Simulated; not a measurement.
```yaml
crystal:
  lattice:
    - [2.18355, -3.78202, 7.42191]
    - [2.18355, -3.78202, -7.42191]
    - [4.36710, 7.56403, 0.00000]
  atoms:
    - { symbol: N, position: [0.99539, 0.67128, 0.16667] }
    - { symbol: N, position: [0.49539, 0.17128, 0.66667] }
    - { symbol: N, position: [0.99539, 0.67128, 0.66667] }
    - { symbol: N, position: [0.42128, 0.24539, 0.16667] }
    - { symbol: N, position: [0.92128, 0.74539, 0.16667] }
    - { symbol: N, position: [0.42128, 0.24539, 0.66667] }
    - { symbol: N, position: [0.92128, 0.74539, 0.66667] }
    - { symbol: N, position: [0.07872, 0.25461, 0.33333] }
    - { symbol: N, position: [0.57872, 0.75461, 0.33333] }
    - { symbol: N, position: [0.07872, 0.25461, 0.83333] }
    - { symbol: N, position: [0.57872, 0.75461, 0.83333] }
    - { symbol: N, position: [0.75000, 0.25000, 0.25000] }
    - { symbol: N, position: [0.50461, 0.82872, 0.33333] }
    - { symbol: N, position: [0.00461, 0.32872, 0.83333] }
    - { symbol: N, position: [0.50461, 0.82872, 0.83333] }
```

Not relaxed (largest force 1.9 eV/Å); computed without spin polarisation.

All numbers below come from DFT PBEsol, scalar-relativistic, plane waves, PAW.

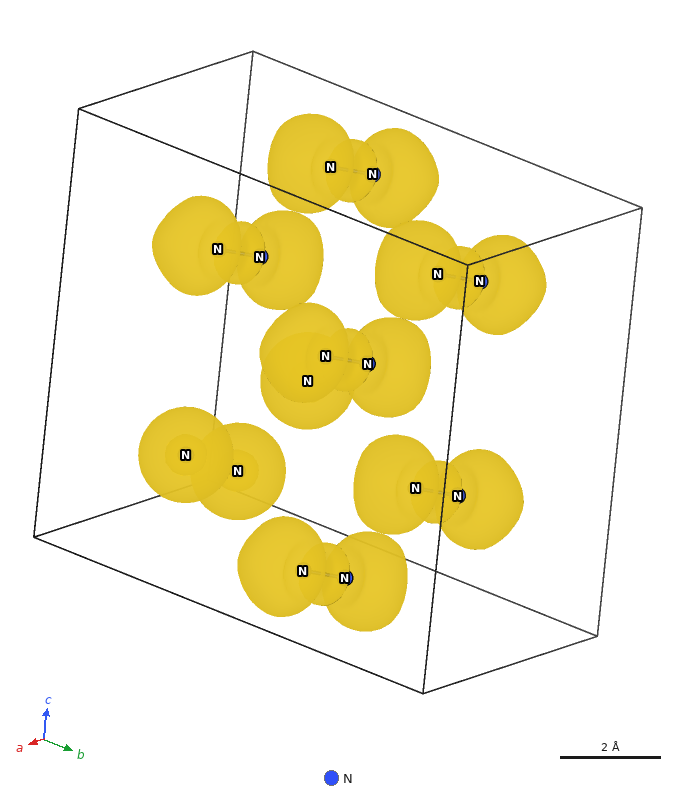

N (cell with a defect). Isosurface of the electron localisation function at 0.75 (yellow), seen slightly off an axis. Core shells and regions of very low density are left out. Sticks mark near contacts.

In a PAW calculation such maps are meaningful between the atoms, not at the nuclei.

What do the ELF domains correspond to?

Answer. At this value the surface marks out six regions between bonded N–N atoms, twelve lobes on N, pointing away from the bonds (lone pairs) and three regions wrapped around N (the valence shell of each), counted in one cell of 15 atoms. Any copies at cell faces, edges or corners count once.

Values along some short contacts:
N–N (1.10 Å): the ELF peaks at about 0.85 between the atoms.

Does the calculation give a band gap?

Answer. It is metallic or semimetallic at this level of theory: no gap opens.

Run time: the PBEsol single point behind this (15 atoms in its input) took 31 s (wall time) on 4 threads of Arm Neoverse V1, with a peak memory of 1.3 GiB. The command was `dft run input.yaml --threads 4 --pin off --max-ram 9216MiB --backend cpu --events-out ev --progress --plain --runs-dir out`. The host was shared, and the program was a development build.
